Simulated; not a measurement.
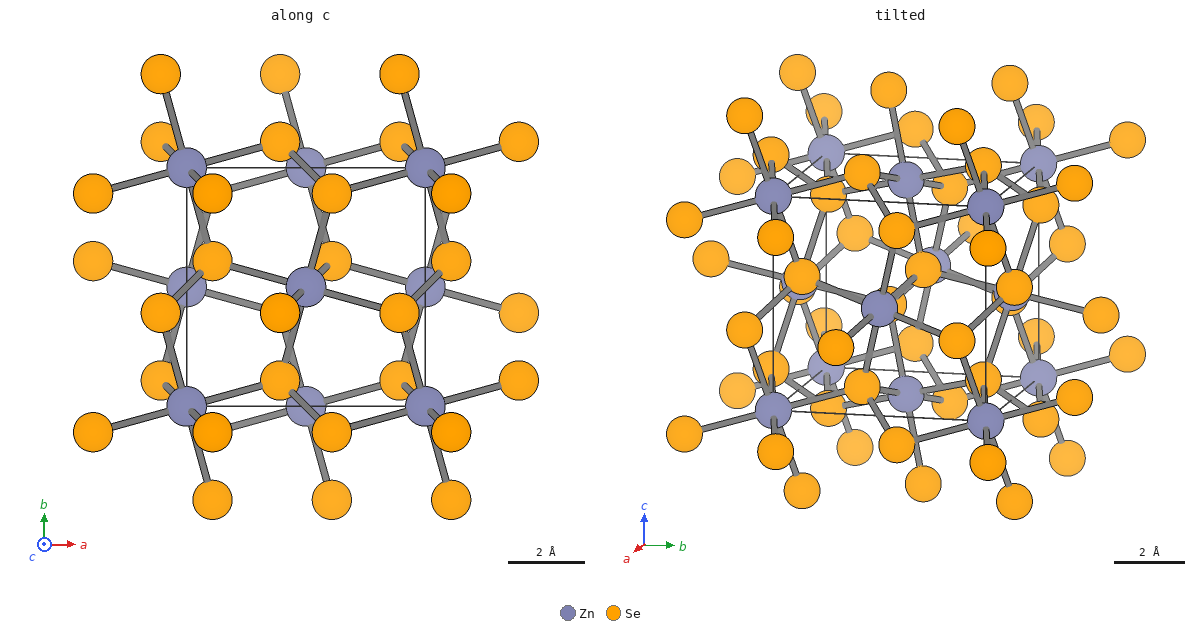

An orthographic ball-and-stick view of the structure, along the c axis and slightly off an axis. The wireframe shows the conventional unit cell. Some neighbours outside the box are added.

ZnSe₂, space group Pa-3 (No. 205), a = 6.31 Å, b = 6.31 Å, c = 6.31 Å, α = 90.00°, β = 90.00°, γ = 90.00°.

The numbers come from DFT r2SCAN, scalar-relativistic, plane waves, PAW, using a 500 eV plane-wave basis, 4×4×4 k-mesh, Gaussian smearing of 0.02 eV, no spin polarisation.

Question: Metal or not?

Answer: A semiconductor at this level, with a gap of 1.14 eV.

Question: State the hydrostatic pressure.

Answer: The computed pressure is 0.0 GPa, close to zero.

The cell started as a structure listed in the Materials Project. Earlier steps of the study, as a rule a relaxation of our own, may have changed the cell and positions, so they can lie some per cent off the listed ones. The program was used for an electronic-structure calculation on it.

A run of the calculation behind this (12 atoms in its input, 2 SCF iterations) took 1.7 min of wall time on 2 threads of Intel Xeon Platinum 8259CL (Skylake/Cascade Lake), with a peak memory of 1.2 GiB. The host was shared, so the time is rough. The program was a development build.
